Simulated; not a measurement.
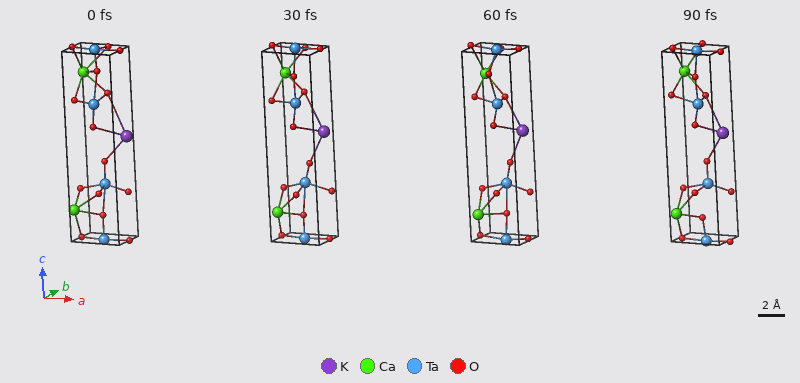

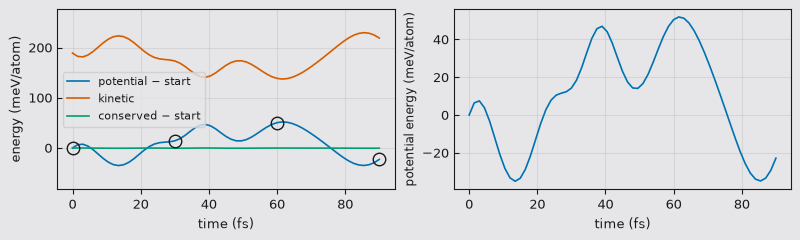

A Born-Oppenheimer molecular dynamics run of a 16-atom cell of KCa$_{2}$Ta$_{3}$O$_{10}$, 90 fs long. It starts from the last geometry of an earlier run, with fresh velocities. Frames and the history of the run. The picture is a ball-and-stick view of the reduced simulation cell, seen slightly off an axis. Bonds to atoms that aren't drawn are left out. Lengths and directions refer to the drawn axes.

The calculation used an electronic-structure code, DFT PBE, scalar-relativistic, plane waves, PAW. Run with plane-wave cutoff 420 eV; k-point mesh 2 × 2 × 2; Fermi-Dirac smearing 0.05 eV; low-accuracy preset; Nosé-Hoover thermostat (NVT); set temperature 1560 K; time step 1.5 fs; thermostat time 100.0 fs.

Q: What happens in this trajectory?

A: In the second half of the run the atoms are, in the root-mean-square, this far from where they began (common drift taken out): K 0.58 Å, O 0.44 Å, Ca 0.35 Å, Ta 0.25 Å. The run lasts only 90 fs, too short to tell vibration from diffusion. Over the second half the temperature averages 1471 K (spread ±257 K). The potential energy still changes at the end, so equilibrium isn't shown. The potential energy in the second half lies on average 12.7 meV per atom above the first frame. The conserved quantity stays between −0.49 and 0.014 meV per atom of its start. A straight-line fit has a slope that amounts to −0.078 meV per atom over 90 fs (under 0.1 % of the mean kinetic energy), and the ripple about it is 0.5 % of the kinetic energy's fluctuation. With a drift under 2 % and a ripple under 7 %, the integration is accurate.

Limits of the set-up: the program's low-accuracy preset was used.

Cost: the PBE dynamics run behind this (16 atoms in its input) took 15 min on one thread of AMD EPYC (Zen 3), with a peak memory of 0.64 GiB. Launch command: `dft run input.yaml --threads 1 --pin off --max-ram 3072MiB --backend cpu --events-out ev --progress --plain --runs-dir out`. The host was shared with other jobs. The program was a development build.
